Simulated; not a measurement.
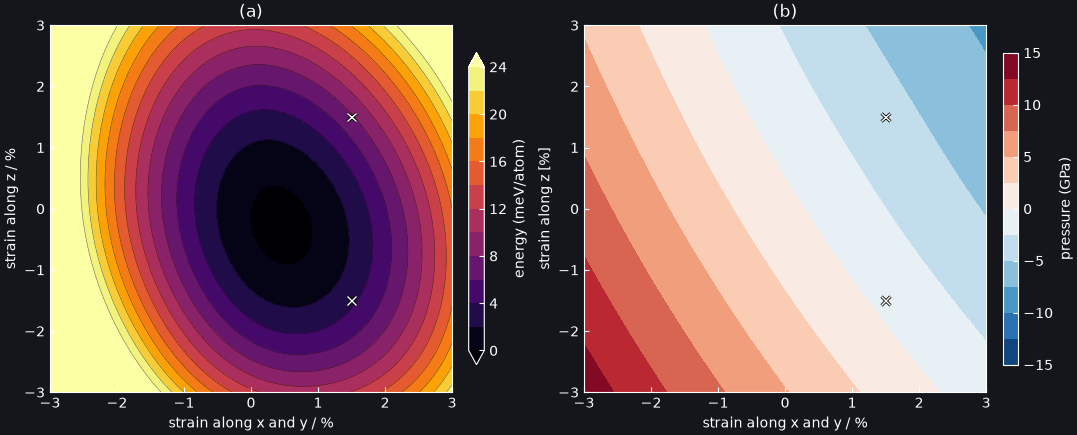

Si (P6/mmm, No. 191; 1 atom in the cell). The cell is strained homogeneously, by one strain along x and y and another along z, with fractional coordinates fixed (x along [1 0 0], z along [0 0 1] of the conventional cell). The first coordinate is: strain along x and y; the second: strain along z. The grid has 5 × 5 points. At 2 points there is no value. Points are written as (first, second). Energies are in meV/atom, from the lowest grid point. The reference cell is the one listed in the database, not relaxed at this level. The calculation used DFT PBEsol, scalar-relativistic, plane waves, PAW. Settings: cutoff 420 eV, k-mesh 21×21×20 in the order of the run's cell vectors, gaussian smearing 0.15 eV, no spin polarisation.

Panel (a) is the energy and panel (b) the computed pressure on the same grid.

The picture shows filled contours, crosses at grid points without a value, one colour for all values above the top of the scale. Between grid points the surface is interpolated.

Question: How does the pressure vary over the map, and what is it at the lowest grid point?

Answer: It runs from −7.9 GPa at (3.0 %, 3.0 %) to 14.0 GPa at (−3.0 %, −3.0 %). At the lowest grid point, (0.0 %, 0.0 %), it is 0.6 GPa.
